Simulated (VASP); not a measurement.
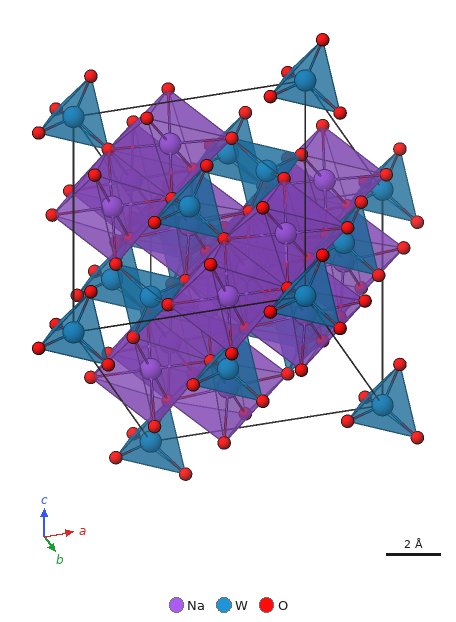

*The structure (polyhedral view of the cell 4 times as large as that of the calculation, set on its symmetry axes, seen at an oblique angle; polyhedra are completed across the faces of the cell).*

## Efg calculation of Na2WO4 (part 1 of 3)

- system: Na2WO4 (Fd-3m, 14 atoms in the cell)
- method: Kohn-Sham DFT of a periodic cell, PBE, VASP PAW PBE potentials, recommended, no spin polarisation (VASP 6.6.1)

The structure derives from an entry of the Crystallography Open Database.

OSZICAR
```
N       E                     dE             d eps       ncg     rms          rms(c)
DAV:   1     0.143897980992E+04    0.14390E+04   -0.53297E+04  1048   0.188E+03
DAV:   2     0.100350493969E+03   -0.13386E+04   -0.12825E+04  1112   0.556E+02
DAV:   3    -0.110754887735E+03   -0.21111E+03   -0.20599E+03  1140   0.216E+02
DAV:   4    -0.123306022876E+03   -0.12551E+02   -0.12352E+02  1208   0.554E+01
DAV:   5    -0.123759032465E+03   -0.45301E+00   -0.45108E+00  1303   0.106E+01    0.783E+01
DAV:   6    -0.102175793595E+03    0.21583E+02   -0.10278E+02  1467   0.541E+01    0.166E+01
DAV:   7    -0.101268783296E+03    0.90701E+00   -0.17202E+01  1163   0.211E+01    0.230E+01
DAV:   8    -0.100923347009E+03    0.34544E+00   -0.18499E+00  1171   0.872E+00    0.183E+00
DAV:   9    -0.100916378445E+03    0.69686E-02   -0.14946E-01  1271   0.207E+00    0.120E+00
DAV:  10    -0.100915054079E+03    0.13244E-02   -0.63151E-02  1270   0.115E+00    0.820E-01
DAV:  11    -0.100913748199E+03    0.13059E-02   -0.10154E-02  1125   0.520E-01    0.695E-02
DAV:  12    -0.100913863590E+03   -0.11539E-03   -0.82553E-04  1395   0.128E-01    0.317E-02
DAV:  13    -0.100913875170E+03   -0.11580E-04   -0.13605E-04  1188   0.574E-02    0.126E-02
DAV:  14    -0.100913875690E+03   -0.52053E-06   -0.21719E-05  1197   0.227E-02    0.615E-03
DAV:  15    -0.100913875565E+03    0.12494E-06   -0.17593E-06  1158   0.756E-03    0.356E-03
DAV:  16    -0.100913875553E+03    0.12617E-07   -0.10082E-06  1214   0.381E-03    0.132E-03
DAV:  17    -0.100913875560E+03   -0.68267E-08   -0.96500E-08  1037   0.139E-03
   1 F= -.10091388E+03 E0= -.10091388E+03  d E =-.143413E-15
```

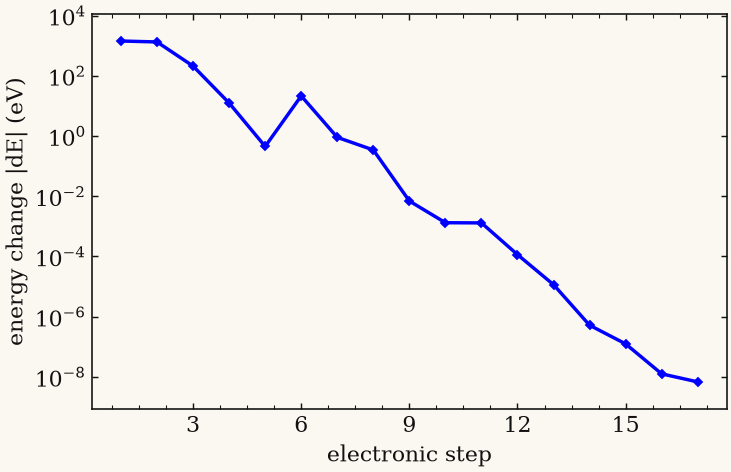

*Convergence of the self-consistent field: energy change |dE| against the electronic step.*

It takes 17 electronic steps. The density is held fixed in the first few steps, and dE rises again when its update begins.

Parts of OUTCAR
```
EDIFF = 1E-8
   ENCUT = 520
   GGA = PE
   ISIF = 2
   ISMEAR = -1
   LASPH = True
   LREAL = False
   NELM = 80
   PREC = Accurate

 ion  position               nearest neighbor table
   1  0.625  0.625  0.625-
   2  0.125  0.625  0.625-
   3  0.625  0.625  0.125-
   4  0.625  0.125  0.625-
   5  0.000  0.000  0.000-   7 1.78   9 1.78  11 1.78  13 1.78
   6  0.250  0.250  0.250-  12 1.78  10 1.78   8 1.78  14 1.78
   7  0.887  0.887  0.887-   5 1.78
   8  0.912  0.363  0.363-   6 1.78
   9  0.887  0.887  0.338-   5 1.78
  10  0.363  0.912  0.363-   6 1.78
  11  0.338  0.887  0.887-   5 1.78
  12  0.363  0.363  0.363-   6 1.78
  13  0.887  0.338  0.887-   5 1.78
  14  0.363  0.363  0.912-   6 1.78

  LATTYP: Found a face centered cubic cell.
 ALAT       =     9.1297400000

  Lattice vectors:

 A1 = (   0.0000000000,   4.5648700000,   4.5648700000)
 A2 = (   4.5648700000,   0.0000000000,   4.5648700000)
 A3 = (   4.5648700000,   4.5648700000,   0.0000000000)

Analysis of symmetry for initial positions (statically):
=====================================================================
 Subroutine PRICEL returns:
 Original cell was already a primitive cell.

 Routine SETGRP: Setting up the symmetry group for a
 face centered cubic supercell.

 Subroutine GETGRP returns: Found 48 space group operations
 (whereof 24 operations were pure point group operations)
 out of a pool of 48 trial point group operations.

The static configuration has the point symmetry T_d .
 The point group associated with its full space group is O_h .

Analysis of symmetry for dynamics (positions and initial velocities):
=====================================================================
 Subroutine PRICEL returns:
 Original cell was already a primitive cell.

 Routine SETGRP: Setting up the symmetry group for a
 face centered cubic supercell.

 Subroutine GETGRP returns: Found 48 space group operations
 (whereof 24 operations were pure point group operations)
 out of a pool of 48 trial point group operations.

The dynamic configuration has the point symmetry T_d .
 The point group associated with its full space group is O_h .

 Subroutine INISYM returns: Found 48 space group operations
 (whereof 24 operations are pure point group operations),
 and found     1 'primitive' translations

----------------------------------------------------------------------------------------

                                     Primitive cell

  volume of cell :     190.2459

  direct lattice vectors                    reciprocal lattice vectors
     0.000000000  4.564870000  4.564870000    -0.109532144  0.109532144  0.109532144
     4.564870000  0.000000000  4.564870000     0.109532144 -0.109532144  0.109532144
     4.564870000  4.564870000  0.000000000     0.109532144  0.109532144 -0.109532144

  length of vectors
     6.455701064  6.455701064  6.455701064     0.189715239  0.189715239  0.189715239

  position of ions in fractional coordinates (direct lattice)
     0.625000000  0.625000000  0.625000000
     0.125000000  0.625000000  0.625000000
     0.625000000  0.625000000  0.125000000
     0.625000000  0.125000000  0.625000000
     0.000000000  0.000000000  0.000000000
     0.250000000  0.250000000  0.250000000
     0.887250000  0.887250000  0.887250000
     0.911750000  0.362750000  0.362750000
     0.887250000  0.887250000  0.338250000
     0.362750000  0.911750000  0.362750000
     0.338250000  0.887250000  0.887250000
     0.362750000  0.362750000  0.362750000
     0.887250000  0.338250000  0.887250000
     0.362750000  0.362750000  0.911750000

  ion indices of the primitive-cell ions
   primitive index   ion index
                 1           1
                 2           2
                 3           3
                 4           4
                 5           5
                 6           6
                 7           7
                 8           8
                 9           9
                10          10
                11          11
                12          12
                13          13
                14          14

----------------------------------------------------------------------------------------

 KPOINTS: k-points

Automatic generation of k-mesh.
 Grid dimensions read from file:
 generate k-points for:    4    4    4

 Generating k-lattice:

  Cartesian coordinates                     Fractional coordinates (reciprocal lattice)
    -0.027383036  0.027383036  0.027383036     0.250000000  0.000000000  0.000000000
     0.027383036 -0.027383036  0.027383036     0.000000000  0.250000000  0.000000000
     0.027383036  0.027383036 -0.027383036     0.000000000  0.000000000  0.250000000

  Length of vectors
     0.047428810  0.047428810  0.047428810

  Shift w.r.t. Gamma in fractional coordinates (k-lattice)
     0.000000000  0.000000000  0.000000000

 Subroutine IBZKPT returns following result:
 ===========================================

 Found      8 irreducible k-points:

 Following reciprocal coordinates:
            Coordinates               Weight
  0.000000  0.000000  0.000000      1.000000
  0.250000  0.000000  0.000000      8.000000
  0.500000  0.000000  0.000000      4.000000
  0.250000  0.250000  0.000000      6.000000
  0.500000  0.250000  0.000000     24.000000
 -0.250000  0.250000  0.000000     12.000000
  0.500000  0.500000  0.000000      3.000000
 -0.250000  0.500000  0.250000      6.000000
   k-points           NKPTS =      8   k-points in BZ     NKDIM =      8   number of bands    NBANDS=     65
   number of dos      NEDOS =    301   number of ions     NIONS =     14
   total plane-waves  NPLWV = 110592
   dimension x,y,z NGX =    48 NGY =   48 NGZ =   48
   dimension x,y,z NGXF=    96 NGYF=   96 NGZF=   96
   ions per type =               4   2   8
   NGX,Y,Z   is equivalent  to a cutoff of  12.36, 12.36, 12.36 a.u.
   NGXF,Y,Z  is equivalent  to a cutoff of  24.72, 24.72, 24.72 a.u.
 SYSTEM =  unknown system
   PREC   = accura    normal or accurate (medium, high low for compatibility)
   ISTART =      0    job   : 0-new  1-cont  2-samecut
   ICHARG =      2    charge: 1-file 2-atom 10-const
   ISPIN  =      1    spin polarized calculation?
   LNONCOLLINEAR =      F non collinear calculations
   LSORBIT =      F    spin-orbit coupling
   LASPH  =      T    aspherical Exc in radial PAW
   ENCUT  =  520.0 eV  38.22 Ry    6.18 a.u.  12.00 12.00 12.00*2*pi/ulx,y,z
   NELM   =     80;   NELMIN=  2; NELMDL= -5     # of ELM steps
   EDIFF  = 0.1E-07   stopping-criterion for ELM
   LREAL  =      F    real-space projection
   EDIFFG = 0.1E-06   stopping-criterion for IOM
   NSW    =      0    number of steps for IOM
   IBRION =     -1    ionic relax: 0-MD 1-quasi-New 2-CG
   NFREE  =      0    steps in history (QN), initial steepest desc. (CG)
   ISIF   =      2    stress and relaxation
   ISYM   =      2    0-nonsym 1-usesym 2-fastsym
   POTIM  = 0.5000    time-step for ionic-motion
   TEBEG  =    0.0;   TEEND  =   0.0 temperature during run
   PSTRESS=    0.0 pullay stress
   NELECT =     104.0000    total number of electrons
   NUPDOWN=      -1.0000    fix difference up-down
   EMIN   =  10.00;   EMAX   =-10.00  energy-range for DOS
   EFERMI =   0.00;   METHOD = LEGACY
   ISMEAR =    -1;   SIGMA  =   0.02  broadening in eV -4-tet -1-fermi 0-gaus
   EFERMI_NEDOS =   21; number of points for ismear=-14 and -15
   IALGO  =     38    algorithm
   IMIX   =      4    mixing-type and parameters
     AMIX     =   0.40;   BMIX     =  1.00
     AMIX_MAG =   1.60;   BMIX_MAG =  1.00
  volume/ion in A,a.u.               =      13.59        91.70
  Fermi-wavevector in a.u.,A,eV,Ry     =   1.338590  2.529568 24.379229  1.791823
  Thomas-Fermi vector in A             =   2.467048
   LORBIT       =      0    0 simple, 1 ext, 2 COOP (PROOUT), +10 PAW based schemes
   GGA     = PE    functional components
   LHFCALC =     F    Hartree Fock is set to
   AEXX    =    0.0000 exact exchange contribution
   IVDW    =     0    specifies the selected vdW correction
   LEPSILON=     F    determine dielectric tensor
   LRPA    =     F    only Hartree local field effects (RPA)
 non-spin polarized calculation
  energy-cutoff  :      520.00
  volume of cell :      190.25
 maximum number of plane-waves:      5124
   NGX = 25   NGY = 25   NGZ = 25

 number of electron     103.9999966 magnetization

 Free energy of the ion-electron system (eV)
  ---------------------------------------------------
  ext. energy  EPLUGINS =         0.00000000
  ---------------------------------------------------
  free energy    TOTEN  =      -100.91387556 eV

  energy without entropy =     -100.91387556  energy(sigma->0) =     -100.91387556

 E-fermi :   1.1608     XC(G=0):  -9.6191     alpha+bet : -9.8535

 val. band max:        0.4780800231   @ k =   0.0000   0.0000   0.0000
 cond. band min:       5.5851837198   @ k =   0.0000   0.0000   0.0000
 fundamental gap:      5.1071036967
 Fermi energy:         1.1607513807

 k-point     1 :       0.0000    0.0000    0.0000
  band No.  band energies     occupation
      1     -72.4568      2.00000
      2     -72.4564      2.00000
      3     -36.9140      2.00000
      4     -36.9140      2.00000
      5     -36.9140      2.00000
      6     -36.9076      2.00000
      7     -36.9076      2.00000
      8     -36.9076      2.00000
      9     -20.0171      2.00000
     10     -19.9152      2.00000
     11     -19.9152      2.00000
     12     -19.9152      2.00000
     13     -19.8328      2.00000
     14     -19.8328      2.00000
     15     -19.8219      2.00000
     16     -19.8219      2.00000
     17     -19.8219      2.00000
     18     -19.7860      2.00000
     19     -19.7860      2.00000
     20     -19.7860      2.00000
     21     -15.9541      2.00000
     22     -15.4290      2.00000
     23     -15.0768      2.00000
     24     -15.0768      2.00000
     25     -15.0768      2.00000
     26     -15.0110      2.00000
     27     -15.0110      2.00000
     28     -15.0110      2.00000
     29      -3.0416      2.00000
     30      -3.0416      2.00000
     31      -2.8473      2.00000
     32      -2.8473      2.00000
     33      -2.8473      2.00000
     34      -2.4478      2.00000
     35      -2.2884      2.00000
     36      -2.2884      2.00000
     37      -2.2884      2.00000
     38      -2.0395      2.00000
     39      -1.7181      2.00000
     40      -1.7181      2.00000
     41      -1.2581      2.00000
     42      -1.2581      2.00000
     43      -1.2581      2.00000
     44       0.0626      2.00000
     45       0.0626      2.00000
     46       0.0626      2.00000
     47       0.3534      2.00000
     48       0.3534      2.00000
     49       0.3534      2.00000
     50       0.4781      2.00000
     51       0.4781      2.00000
     52       0.4781      2.00000
     53       5.5852      0.00000
     54       5.8204      0.00000
     55       5.8204      0.00000
     56       5.9621      0.00000
     57       5.9621      0.00000
     58       6.9097      0.00000
     59       6.9097      0.00000
     60       6.9097      0.00000
     61       8.5226      0.00000
     62       8.5226      0.00000
     63       8.5226      0.00000
     64      10.2584      0.00000

 k-point     2 :       0.2500    0.0000    0.0000
  band No.  band energies     occupation
      1     -72.4567      2.00000
      2     -72.4564      2.00000
      3     -36.9144      2.00000
      4     -36.9144      2.00000
      5     -36.9140      2.00000
      6     -36.9076      2.00000
      7     -36.9071      2.00000
      8     -36.9071      2.00000
      9     -20.0022      2.00000
     10     -19.9138      2.00000
     11     -19.9066      2.00000
     12     -19.9066      2.00000
     13     -19.8413      2.00000
     14     -19.8320      2.00000
     15     -19.8320      2.00000
     16     -19.8229      2.00000
     17     -19.8229      2.00000
     18     -19.7943      2.00000
     19     -19.7943      2.00000
     20     -19.7859      2.00000
     21     -15.8686      2.00000
     22     -15.4830      2.00000
     23     -15.1363      2.00000
     24     -15.0710      2.00000
     25     -15.0710      2.00000
     26     -15.0176      2.00000
     27     -15.0176      2.00000
     28     -14.9881      2.00000
     29      -2.9979      2.00000
     30      -2.9647      2.00000
     31      -2.9647      2.00000
     32      -2.8555      2.00000
     33      -2.8555      2.00000
     34      -2.5521      2.00000
     35      -2.2942      2.00000
     36      -2.2942      2.00000
     37      -2.1577      2.00000
     38      -1.8787      2.00000
     39      -1.8614      2.00000
     40      -1.8614      2.00000
     41      -1.0838      2.00000
     42      -1.0838      2.00000
     43      -1.0219      2.00000
     44       0.0148      2.00000
     45       0.0148      2.00000
     46       0.0604      2.00000
     47       0.1039      2.00000
     48       0.2916      2.00000
     49       0.2916      2.00000
     50       0.4165      2.00000
     51       0.4165      2.00000
     52       0.4316      2.00000
     53       5.8480      0.00000
     54       5.8480      0.00000
     55       6.0080      0.00000
     56       6.0080      0.00000
     57       6.1174      0.00000
     58       6.8622      0.00000
     59       6.9473      0.00000
     60       6.9474      0.00000
     61       7.7664      0.00000
     62       8.4658      0.00000
     63       8.4658      0.00000
     64       9.6967      0.00000

 k-point     3 :       0.5000    0.0000    0.0000
  band No.  band energies     occupation
      1     -72.4567      2.00000
      2     -72.4565      2.00000
      3     -36.9148      2.00000
      4     -36.9148      2.00000
      5     -36.9140      2.00000
      6     -36.9076      2.00000
      7     -36.9068      2.00000
      8     -36.9068      2.00000
      9     -19.9840      2.00000
     10     -19.9083      2.00000
     11     -19.8966      2.00000
     12     -19.8966      2.00000
     13     -19.8681      2.00000
     14     -19.8282      2.00000
     15     -19.8282      2.00000
     16     -19.8272      2.00000
     17     -19.8272      2.00000
     18     -19.8037      2.00000
     19     -19.8037      2.00000
     20     -19.7859      2.00000
     21     -15.7408      2.00000
     22     -15.5683      2.00000
     23     -15.2028      2.00000
     24     -15.0632      2.00000
     25     -15.0632      2.00000
     26     -15.0264      2.00000
     27     -15.0264      2.00000
     28     -14.9692      2.00000
     29      -3.1515      2.00000
     30      -2.9079      2.00000
     31      -2.9079      2.00000
     32      -2.8210      2.00000
     33      -2.8210      2.00000
     34      -2.5984      2.00000
     35      -2.2680      2.00000
     36      -2.2680      2.00000
     37      -2.0574      2.00000
     38      -2.0574      2.00000
     39      -1.8894      2.00000
     40      -1.8677      2.00000
     41      -0.8405      2.00000
     42      -0.8405      2.00000
     43      -0.6134      2.00000
     44      -0.4356      2.00000
     45      -0.1617      2.00000
     46      -0.1617      2.00000
     47       0.1625      2.00000
     48       0.3060      2.00000
     49       0.3060      2.00000
     50       0.3384      2.00000
     51       0.3384      2.00000
     52       0.3680      2.00000
     53       5.8741      0.00000
     54       5.8741      0.00000
     55       6.0547      0.00000
     56       6.0547      0.00000
     57       6.5954      0.00000
     58       6.7924      0.00000
     59       6.9864      0.00000
     60       6.9864      0.00000
     61       8.1005      0.00000
     62       8.2891      0.00000
     63       8.4085      0.00000
     64       8.4085      0.00000
```

The VASP run behind this (14 atoms in its input) took 2.9 min (wall time) on one MPI rank of Intel Xeon Platinum 8488C (Sapphire Rapids). The command was `mpirun -np 1 vasp_std > vasp.out`. The host was shared with other jobs, which can slow a run.
